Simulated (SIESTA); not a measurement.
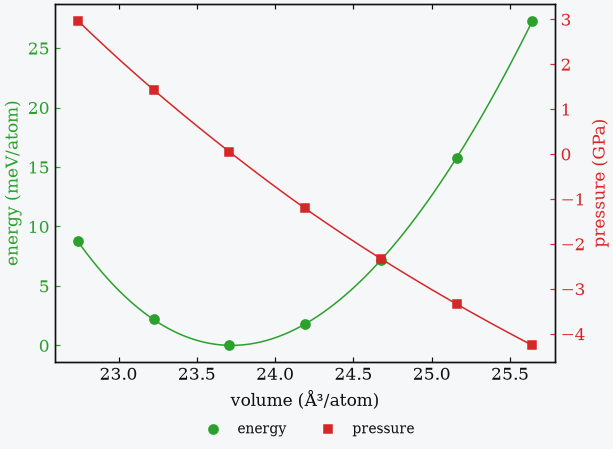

Plotted: energy and pressure against volume for SnS, space group Pnma (No. 62).

Cell as given: a = 11.200 Å, b = 3.987 Å, c = 4.334 Å, α = 90.00°, β = 90.00°, γ = 90.00°; 8 atoms.

How it was computed, with SIESTA 5.4.2: DFT in numerical atomic orbitals with pseudopotentials, no spin polarisation; energies at scaled volumes of the given cell, shape and fractions fixed, counted from the fit's minimum, third-order Birch-Murnaghan fit. Level: LDA.

k mesh 2×5×4; occupations Fermi–Dirac; smearing width 0.05 eV; potentials PseudoDojo 0.4 standard, converted to PSML, two zetas on semicore shells; program settings basis DZP, mesh cutoff 500 Ry.

How stiff is the solid, and where is its volume at rest?

A third-order Birch–Murnaghan fit gives V0 = 23.72 Å³/atom, B0 = 64.2 GPa and B′ = 4.1.

How does the pressure vary with volume?

It falls from 2.97 GPa at volume 22.74 Å³/atom to −4.26 GPa at 25.64 Å³/atom, and changes sign near 23.73 Å³/atom.

Caveats: mulliken charges of long orbitals; the atomic fractions, and in a volume scan the shape, are frozen while scaling, which makes layered, chain and framework solids too stiff.

Timing: the LDA equation of state behind this (8 atoms in its input) needed 12 min on one thread of Arm Neoverse V1. The host was shared with other jobs, which can slow a run.
